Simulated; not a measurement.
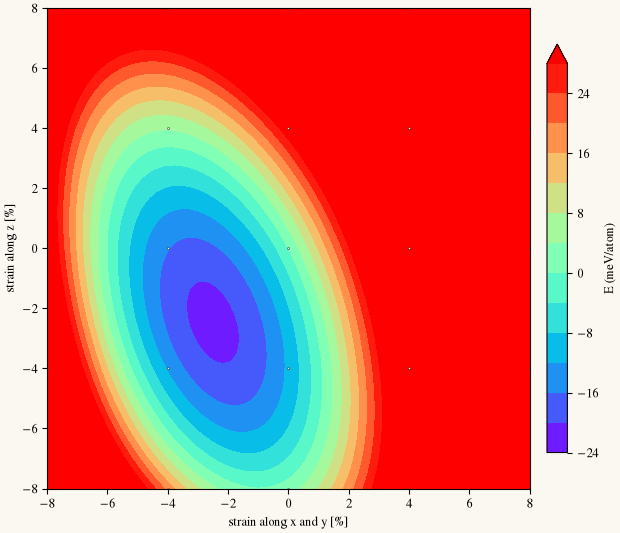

CaF2 (Fm-3m, No. 225; 3 atoms in the cell). The cell is strained homogeneously, by one strain along x and y and another along z, with fractional coordinates fixed (x, y and z along the cube axes). The first coordinate is: strain along x and y; the second: strain along z. Grid: 5 × 5 points. Points are written as (first, second). Energies: meV/atom, counted from the unstrained cell. The reference cell is the one listed in the database, not relaxed at this level. Theory: DFT LDA, scalar-relativistic, plane waves, PAW. Settings: cutoff 420 eV, k-mesh 8×8×8, gaussian smearing 0.05 eV, no spin polarisation.

Drawn: filled contours, dots at the grid points, one colour for all values above the top of the scale. Between grid points the surface is interpolated.

**Estimate the clamped-ion elastic constants that this map fixes.**

With the cell volume of 40.7 Å³, the curvatures of the interpolated surface at its minimum give C₁₁ + C₂₂ + 2C₁₂ ≈ 480 GPa, C₃₃ ≈ 182 GPa and C₁₃ + C₂₃ ≈ 115 GPa (clamped ions, Cartesian axes of the cell). A stretch of 1 % along z with free sides (kept equal in x and y) would change the in-plane lengths by about −0.24 %.
